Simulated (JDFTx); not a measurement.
Run report: HfN, single-point calculation

System: HfN (P1, 2 atoms in the cell).
Method: Kohn-Sham DFT of a periodic cell, PBE, PseudoDojo-SR-PBE-0.5-standard (JDFTx 1.7.0 (patched build)).

The structure derives from an entry of the Crystallography Open Database. The run did not end well. It belongs to a series of runs on one base structure; here: atoms moved at random by about 0.05 A.

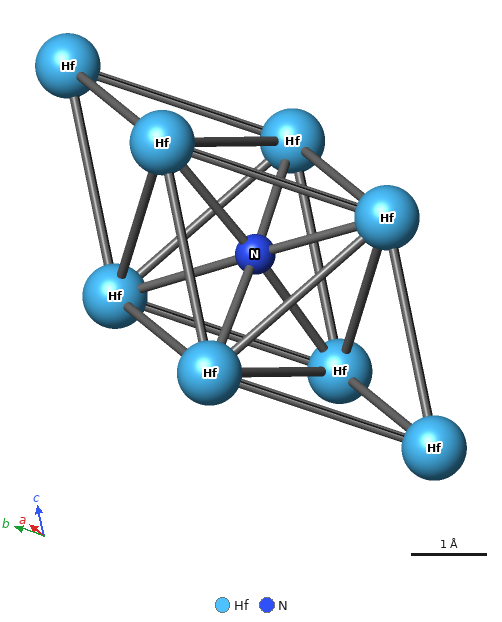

Figure 1. The structure as given in the input (ball-and-stick view of the cell of the calculation, seen at an oblique angle). Near neighbours in the crystal (not all of them lie inside the picture): Hf has 12 Hf at 3.19 Å and 6 N at 2.15 to 2.36 Å; N has 6 Hf at 2.15 to 2.36 Å.

Outcome:

```tsv
quantity	value
outcome	stopped at the time limit
space group (tolerance 0.01 Å)	P1 (1)
electrons treated	17
Fermi energy	18.904 eV
hardware	1 thread of AMD EPYC 7571, 12 GiB of memory available, shared host
wall time	22 min
peak memory	0.52 GiB
```

What went wrong:

The run was cut off by its time limit, so the output is incomplete.

The input:
```
lattice \
    0.0000000000     4.2632221372     4.2632221372 \
    4.2632221372     0.0000000000     4.2632221372 \
    4.2632221372     4.2632221372     0.0000000000
coords-type Lattice
ion Hf     0.0255780000     0.0115180000    -0.0135500000 1
ion N      0.4868130000     0.5028510000     0.5136500000 1

ion-species pseudo/Hf.upf
ion-species pseudo/N.upf
elec-cutoff 42 336
elec-ex-corr gga-PBE
kpoint-folding 10 10 10
elec-smearing Fermi 0.0018374661
elec-n-bands 14
electronic-SCF nIterations 100 energyDiffThreshold 1e-09
electronic-minimize nIterations 30 energyDiffThreshold 1e-7
converge-empty-states yes
forces-output-coords Cartesian

dump-name run.$VAR
dump End Ecomponents EigStats BandEigs Kpoints Forces Stress
```

Run as:
```bash
jdftx -c 1 -i HfN.in -o HfN.out
```

What the program printed:
```
*************** JDFTx 1.7.0 (patched build) ***************

Input parsed successfully to the following command list (including defaults):
[... the input with its defaults ...]

---------- Setting up symmetries ----------

Found 48 point-group symmetries of the bravais lattice
Found 1 space-group symmetries with basis
Applied RMS atom displacement 0 bohrs to make symmetries exact.

---------- Initializing the Grid ----------
R =
[            0      4.26322      4.26322  ]
[      4.26322            0      4.26322  ]
[      4.26322      4.26322            0  ]
unit cell volume = 154.969
G =
[  -0.736906   0.736906   0.736906  ]
[   0.736906  -0.736906   0.736906  ]
[   0.736906   0.736906  -0.736906  ]
Minimum fftbox size, Smin = [  52  52  52  ]
Chosen fftbox size, S = [  54  54  54  ]

---------- Initializing tighter grid for wavefunction operations ----------
R =
[            0      4.26322      4.26322  ]
[      4.26322            0      4.26322  ]
[      4.26322      4.26322            0  ]
unit cell volume = 154.969
G =
[  -0.736906   0.736906   0.736906  ]
[   0.736906  -0.736906   0.736906  ]
[   0.736906   0.736906  -0.736906  ]
Minimum fftbox size, Smin = [  36  36  36  ]
Chosen fftbox size, S = [  36  36  36  ]

---------- Exchange Correlation functional ----------
Initalized PBE GGA exchange.
Initalized PBE GGA correlation.

---------- Setting up pseudopotentials ----------
Width of ionic core gaussian charges (only for fluid interactions / plotting) set to 0

Reading pseudopotential file 'pseudo/Hf.upf':
  'Hf' pseudopotential, 'PBE' functional
  Generated using ONCVPSP code by D. R. Hamann
  12 valence electrons, 4 orbitals, 8 projectors, 1001 radial grid points, with lMax = 3
    5S    l: 0   occupation:  2.0   eigenvalue: -2.462799
    5P    l: 1   occupation:  6.0   eigenvalue: -1.307320
    5D    l: 2   occupation:  2.0   eigenvalue: -0.098817
    6S    l: 0   occupation:  2.0   eigenvalue: -0.187732
  Core radius for overlap checks: 2.38 bohrs.

Reading pseudopotential file 'pseudo/N.upf':
  'N' pseudopotential, 'PBE' functional
  Generated using ONCVPSP code by D. R. Hamann
  5 valence electrons, 2 orbitals, 4 projectors, 1001 radial grid points, with lMax = 1
    2S    l: 0   occupation:  2.0   eigenvalue: -0.682907
    2P    l: 1   occupation:  3.0   eigenvalue: -0.260548
  Core radius for overlap checks: 1.31 bohrs.

Initialized 2 species with 2 total atoms.

Folded 1 k-points by 10x10x10 to 1000 k-points.

---------- Setting up k-points, bands, fillings ----------
Adding inversion symmetry to k-mesh for non-inversion-symmetric unit cell.
Reduced to 504 k-points under symmetry.
Computing the number of bands and number of electrons
Calculating initial fillings.
nElectrons:  17.000000   nBands: 14   nStates: 504

----- Setting up reduced wavefunction bases (one per k-point) -----
average nbasis = 2014.841 , ideal nbasis = 2014.707

---------- Setting up ewald sum ----------
Optimum gaussian width for ewald sums = 1.936282 bohr.
Real space sum over 1331 unit cells with max indices [  5  5  5  ]
Reciprocal space sum over 2197 terms with max indices [  6  6  6  ]

---------- Allocating electronic variables ----------
Initializing wave functions:  linear combination of atomic orbitals
Hf pseudo-atom occupations:   s ( 2 2 )  p ( 6 )  d ( 2 )
N pseudo-atom occupations:   s ( 2 )  p ( 3 )
	FillingsUpdate:  mu: +0.742751653  nElectrons: 17.000000
LCAOMinimize: Iter:   0  F: -59.9666904514433483  |grad|_K:  2.785e-03  alpha:  1.000e+00
	FillingsUpdate:  mu: +0.720559471  nElectrons: 17.000000
LCAOMinimize: Iter:   1  F: -60.1154591853498772  |grad|_K:  1.023e-03  alpha:  2.281e-01  linmin: -4.159e-01  cgtest:  8.894e-01
LCAOMinimize: Encountered beta<0, resetting CG.
[... 9 lines of inner loops ...]
LCAOMinimize: Iter:   6  F: -60.1342548714508851  |grad|_K:  3.270e-07  alpha:  5.586e-01  linmin:  7.963e-06  cgtest:  7.202e-04
	FillingsUpdate:  mu: +0.716219106  nElectrons: 17.000000
LCAOMinimize: Iter:   7  F: -60.1342548741425560  |grad|_K:  2.987e-08  alpha:  4.438e-01  linmin: -7.043e-04  cgtest:  3.101e-04
LCAOMinimize: Converged (|Delta F|<1.000000e-06 for 2 iters).

-------- Electronic minimization -----------
Will mix electronic density at each iteration.
	FillingsUpdate:  mu: +0.716219106  nElectrons: 17.000000
	FillingsUpdate:  mu: +0.700735629  nElectrons: 17.000000
SCF: Cycle:  0   F: -60.178845998494765   dF: -4.459e-02   |Residual|: 7.839e-02   |deigs|: 1.779e-02
	FillingsUpdate:  mu: +0.696818376  nElectrons: 17.000000
SCF: Cycle:  1   F: -60.182397413069225   dF: -3.551e-03   |Residual|: 2.338e-02   |deigs|: 8.225e-03
	FillingsUpdate:  mu: +0.695718939  nElectrons: 17.000000
SCF: Cycle:  2   F: -60.182754148478061   dF: -3.567e-04   |Residual|: 1.303e-02   |deigs|: 4.094e-03
	FillingsUpdate:  mu: +0.694584298  nElectrons: 17.000000
SCF: Cycle:  3   F: -60.182792106817480   dF: -3.796e-05   |Residual|: 2.079e-03   |deigs|: 2.462e-03
	FillingsUpdate:  mu: +0.694786794  nElectrons: 17.000000
SCF: Cycle:  4   F: -60.182794503272071   dF: -2.396e-06   |Residual|: 8.330e-04   |deigs|: 5.011e-04
	FillingsUpdate:  mu: +0.694716146  nElectrons: 17.000000
SCF: Cycle:  5   F: -60.182794938277091   dF: -4.350e-07   |Residual|: 1.704e-04   |deigs|: 1.471e-04
	FillingsUpdate:  mu: +0.694710508  nElectrons: 17.000000
SCF: Cycle:  6   F: -60.182794980659786   dF: -4.238e-08   |Residual|: 1.104e-04   |deigs|: 2.264e-05
	FillingsUpdate:  mu: +0.694722187  nElectrons: 17.000000
SCF: Cycle:  7   F: -60.182794991373243   dF: -1.071e-08   |Residual|: 3.272e-05   |deigs|: 2.532e-05
	FillingsUpdate:  mu: +0.694722033  nElectrons: 17.000000
SCF: Cycle:  8   F: -60.182794993149010   dF: -1.776e-09   |Residual|: 2.151e-05   |deigs|: 9.577e-06
	FillingsUpdate:  mu: +0.694720389  nElectrons: 17.000000
SCF: Cycle:  9   F: -60.182794993779872   dF: -6.309e-10   |Residual|: 8.744e-06   |deigs|: 1.079e-05
	FillingsUpdate:  mu: +0.694720920  nElectrons: 17.000000
SCF: Cycle: 10   F: -60.182794993918414   dF: -1.385e-10   |Residual|: 3.934e-06   |deigs|: 1.084e-05
SCF: Converged (|Delta E|<1.000000e-09 for 2 iters).

Setting wave functions to eigenvectors of Hamiltonian
Converging empty states (this may take a while):
```
